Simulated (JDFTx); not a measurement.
# A series of single points on GaNi

System: GaNi (Pm-3m, 2 atoms in the cell).
Method: Kohn-Sham DFT of a periodic cell, PBE, PseudoDojo-SR-PBE-0.5-standard, spin-polarised (JDFTx 1.7.0 (patched build)).

The 7 runs differ only in the geometry, by an even scaling of the cell at fixed fractional positions. The structure derives from an entry of the Crystallography Open Database.

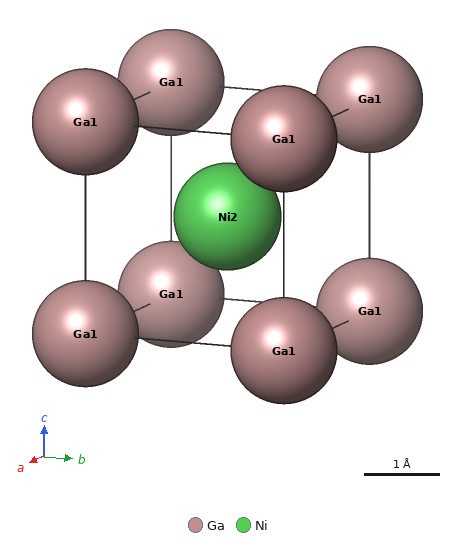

Figure 1. The structure of run 4 (spheres-only view of the cell of the calculation, seen slightly off an axis; atoms are numbered from 1 in the order of the input).

**Input of run 4**
```
lattice \
    5.4537495957     0.0000000000     0.0000000000 \
    0.0000000000     5.4537495957     0.0000000000 \
    0.0000000000     0.0000000000     5.4537495957
coords-type Lattice
ion Ga     0.0000000000     0.0000000000     0.0000000000 1
ion Ni     0.5000000000     0.5000000000     0.5000000000 1

ion-species pseudo/Ga.upf
ion-species pseudo/Ni.upf
elec-cutoff 49 392
elec-ex-corr gga-PBE
kpoint-folding 9 9 9
elec-smearing Fermi 0.0018374661
elec-n-bands 23
spintype z-spin
initial-magnetic-moments Ni 1
elec-initial-magnetization 1 no
electronic-SCF nIterations 100 energyDiffThreshold 1e-09
electronic-minimize nIterations 30 energyDiffThreshold 1e-7
forces-output-coords Cartesian

dump-name run.$VAR
dump End Ecomponents EigStats BandEigs Kpoints Forces Stress ElecDensity Dtot
```

Command:
```bash
jdftx -c 1 -i GaNi.in -o GaNi.out
```

Lattice vectors (Å) and fractional positions of run 4:
```
   2.886000    0.000000    0.000000
   0.000000    2.886000    0.000000
   0.000000    0.000000    2.886000
Ga  0.000000  0.000000  0.000000
Ni  0.500000  0.500000  0.500000
```

Run 6 differs from it as follows:
```diff
-    5.4537495957     0.0000000000     0.0000000000 \
-    0.0000000000     5.4537495957     0.0000000000 \
-    0.0000000000     0.0000000000     5.4537495957
+    5.5255176889     0.0000000000     0.0000000000 \
+    0.0000000000     5.5255176889     0.0000000000 \
+    0.0000000000     0.0000000000     5.5255176889
```

**Results, with one run withheld**

| run | volume per atom (Å³) | free energy per atom, from the lowest run given (meV) | pressure (GPa) |
| --- | --- | --- | --- |
| 1 | 11.298 | 60.06 | 18.75 |
| 2 | 11.538 | 35.55 | 13.97 |
| 3 | 11.778 | 17.85 | 9.68 |
| 4 | 12.019 | 6.21 | 5.87 |
| 5 | 12.259 | 0.00 | 2.46 |
| 6 | 12.499 | ? | ? |
| 7 | 12.740 | 1.54 | −3.30 |

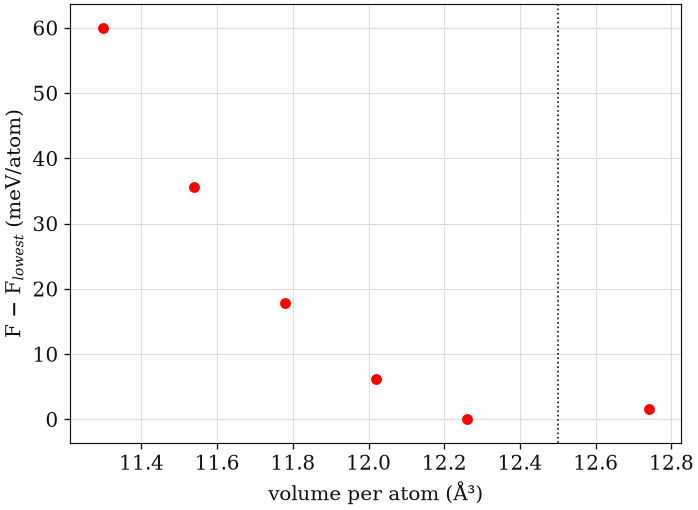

Figure 2. Free energy per atom of the runs given; the dotted line marks run 6.

Fit the runs given and predict run 6.

A cubic polynomial in V^(−2/3) (the Birch–Murnaghan form), fitted to the 6 runs given, misses them by at most 0.01 meV per atom. With x = V^(−2/3) − 0.19160 Å⁻², it reads F = 10.129 + 4273.3 x + 3.9949e+05 x² + 1.0309e+06 x³ (meV per atom). At run 6 it gives −1.38 meV per atom, and the run itself gives −1.38. The slope of the fit gives a pressure −dF/dV of −0.56 GPa there, and the run prints −0.58 GPa. The fit has its minimum at 12.452 Å³ per atom, where V d²F/dV² gives 152 GPa: the bulk modulus at this level, since symmetry fixes the shape and the positions.

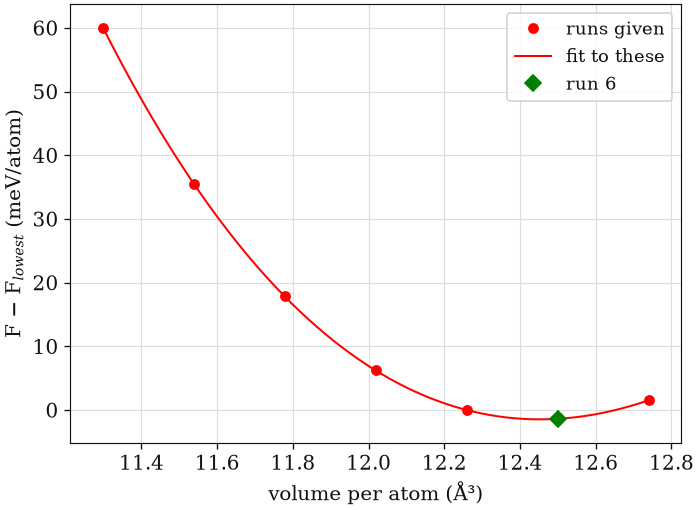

Figure 3. The fit and the withheld run.

**Some lines of the output (run 6)**
```
[...]
unit cell volume = 168.701
     Etot =     -231.2924179729582193
        F =     -231.2927999408806841
	HOMO-LUMO gap: +0.002700
	Optical gap  : +0.040204 at state 68 ( [ +0.333333 +0.444444 +0.444444 ] spin -1 )
```

Run times: 7 timed runs behind this (PBE equation of state; inputs of 2 atoms) needed 2.9 to 3.3 min of wall time each (median 3.2 min), on one thread of Intel Xeon Platinum 8259CL (Skylake/Cascade Lake). The hosts were shared with other jobs, which can slow a run.
